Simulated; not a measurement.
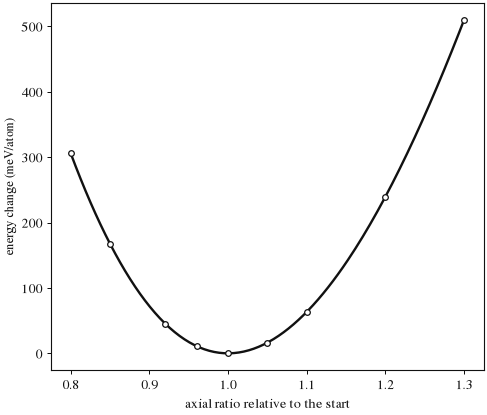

The plot gives the computed energy change against relative axial ratio for WS₂, space group P-3m1 (No. 164).

Structure:
```yaml
crystal:
  lattice:
    - [3.14588, 0.00000, 0.00000]
    - [-1.57294, 2.72441, 0.00000]
    - [0.00000, 0.00000, 23.56746]
  atoms:
    - { symbol: W, position: [0.33333, 0.66667, 0.63458] }
    - { symbol: W, position: [0.66667, 0.33333, 0.36542] }
    - { symbol: S, position: [0.33333, 0.66667, 0.29895] }
    - { symbol: S, position: [0.66667, 0.33333, 0.56805] }
    - { symbol: S, position: [0.33333, 0.66667, 0.43195] }
    - { symbol: S, position: [0.66667, 0.33333, 0.70105] }
```

How it was computed, with an electronic-structure code: deformation of a crystal at fixed volume, lengths along the axis scaled against those across it, fractional coordinates fixed, by plane-wave density functional theory with PAW datasets, free energies less that of the undisturbed cell, pressure positive in compression; scalar-relativistic. Level: PBEsol, no spin polarisation.

wave cutoff 420 eV; k mesh 12×12×2; occupations Gaussian; smearing width 0.05 eV; k shift (0, 0, 0) (mesh steps); start relaxed; path axial; axis direction (0, 0, 1) (Cartesian unit vector).

From this curve and the settings, what does the calculation give for the pressure and gap on the k mesh at the same points?

The pressure goes from 0.957 GPa at relative axial ratio 0.80 to 0.297 GPa at 1.30, not monotonically, with a low of −0.291 GPa at 1.10, and changes sign near 1.00 and 1.24. The gap on the k mesh is zero at relative axial ratio 0.80 and 0.85 and open elsewhere, at most 1.557 eV at 1.05.

```csv
axial ratio relative to the start,pressure (GPa),gap on the k mesh (eV)
0.80,0.957,0.000
0.85,0.742,0.000
0.92,0.400,0.457
0.96,0.184,1.041
1.00,-0.002,1.525
1.05,-0.184,1.557
1.10,-0.291,1.349
1.20,-0.221,0.992
1.30,0.297,0.031
```

Limits of the calculation: gap closes along the scan on a mesh chosen for the insulator; the atomic fractions, and in a volume scan the shape, are frozen while scaling, which makes layered, chain and framework solids too stiff.

Time and hardware: 9 of the runs behind this (PBEsol single point; inputs of 6 atoms) needed 9.5 to 13 s of wall time each (median 11 s), on one thread of Intel Xeon Platinum 8488C (Sapphire Rapids). Launch command: `dft run input.yaml --threads 1 --pin off --max-ram 2560MiB --backend cpu --events-out ev --progress --plain --runs-dir out`. The hosts were shared, so the times are rough. The program was a development build.
